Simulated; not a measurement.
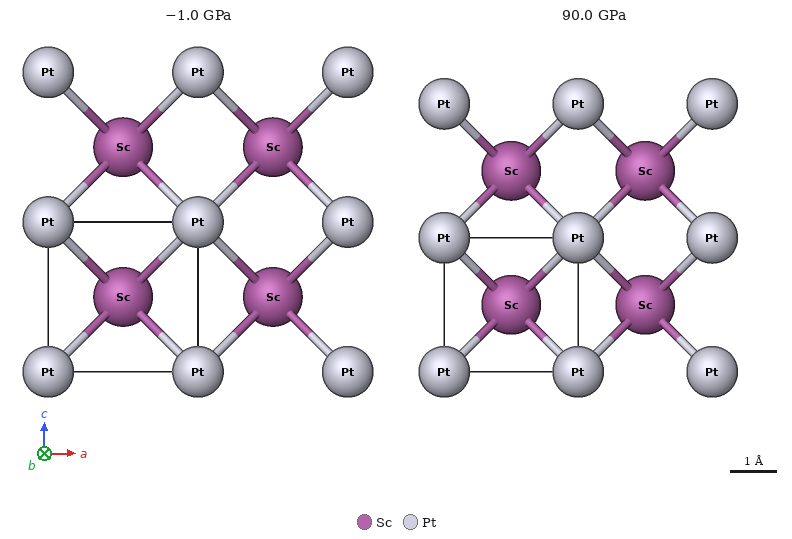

Solid ScPt (set up in Pm-3m), relaxed (cell and atoms) at several target pressures. The picture shows the first and the last member. Style: ball-and-stick. Shown: the cell of the calculation, repeated 2 × 1 × 2 with one cell outlined, along the b axis.

Computed with an electronic-structure code: DFT PBE, scalar-relativistic, plane waves, PAW. (plane-wave cutoff 420 eV; k-point mesh 14 × 14 × 14; occupations gaussian; smearing width 0.1 eV; no spin polarisation; cell and atoms relaxed; force threshold 0.008 eV/Å)

```csv
pressure (GPa),volume (Å³/atom),a (Å)
−1.0,18.156,3.311
0.0,18.024,3.303
1.0,17.895,3.296
4.0,17.532,3.273
12.0,16.738,3.223
25.0,15.744,3.158
50.0,?,?
90.0,13.002,2.963
```

**One row is withheld. What does the calculation give there?**

Murnaghan's form V = V₀(1 + B′P/B₀)^(−1/B′), with V₀ = 18.024 Å³ from the row at zero pressure, fits the other rows with B₀ = 141 GPa and B′ = 3.72 (largest miss 0.015 Å³). At 50.0 GPa it gives 18.024 × (1 + 3.72 × 50.0/141)^(−1/3.72) = 14.376 Å³ per atom. The calculation gives 14.411 Å³/atom (a = 3.066 Å). The estimate is 0.035 Å³/atom too low. From the first member to the last: Sc–Sc 3.311 → 2.963 Å, Pt–Sc 2.868 → 2.566 Å.

The whole series:

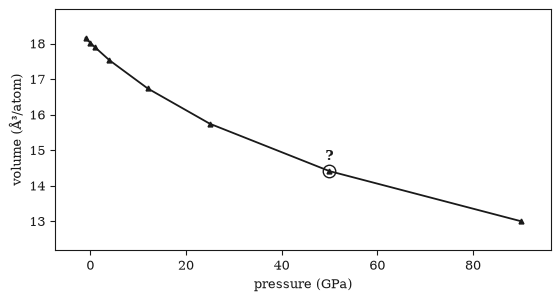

Time and hardware: 8 of the runs behind this (inputs of 2 atoms) took 6 to 32 s of wall time each (median 11 s), on one thread of Intel Xeon Platinum 8375C (Ice Lake), where recorded. Of these: PBE cell relaxation, 32 s. Launch command of the longest: `dft run input.yaml --threads 1 --pin off --max-ram 2560MiB --backend cpu --events-out ev --progress --plain --runs-dir out`. Some hosts were shared, and the program was a development build.
